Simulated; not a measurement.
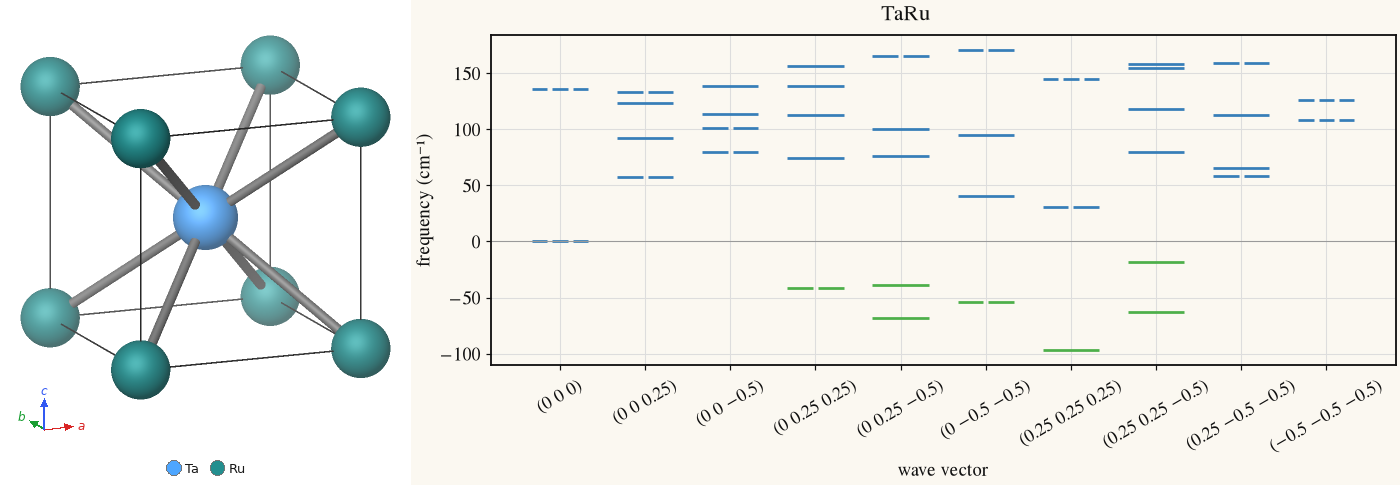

Plotted: phonon frequencies at several wave vectors (in fractions of the reciprocal vectors of the given cell) for TaRu, space group Pm-3m (No. 221). Imaginary frequencies are drawn as negative. The cell is drawn beside the plot.

The given structure:
```
CELL_PARAMETERS angstrom
3.16287 0.00000 0.00000
0.00000 3.16287 0.00000
0.00000 0.00000 3.16287
ATOMIC_POSITIONS crystal
Ta 0.50000 0.50000 0.50000
Ru 0.00000 0.00000 0.00000
```

Method: harmonic phonon frequencies at the irreducible points of a q mesh with atoms at rest in the given cell, q in fractions of the reciprocal cell vectors, no long-range term at q = 0, imaginary frequencies are negative, the first points where there are many; plane waves with PAW datasets. Level: PBEsol, no spin polarisation.

- wave cutoff: 420 eV
- k mesh: 16×16×16
- occupations: Fermi–Dirac
- smearing width: 0.15 eV
- volume relative to the relaxed cell: 1.02
- phonon method: linear response
- q mesh: 4×4×4

What do the frequencies say about stability?

Imaginary modes appear at (0 0.25 0.25), (0 0.25 −0.5), (0 −0.5 −0.5), (0.25 0.25 0.25) and (0.25 0.25 −0.5), the softest at 97.1i cm⁻¹, so the structure is dynamically unstable.

Where does the highest mode lie?

The highest mode among the wave vectors computed lies at 170.8 cm⁻¹, at (0 −0.5 −0.5).

Limits of the calculation: metal sensitive to the k mesh; vibrations at or below zero.

The PBEsol phonon run behind this took 17 min on 2 threads of virtual AMD Turin (Zen 5), with a peak memory of 3.5 GiB. Command: `dft run input.yaml --threads 2 --pin off --max-ram 6144MiB --backend cpu --events-out ev --progress --plain --runs-dir out`. The host was shared with other jobs. The program was a development build.
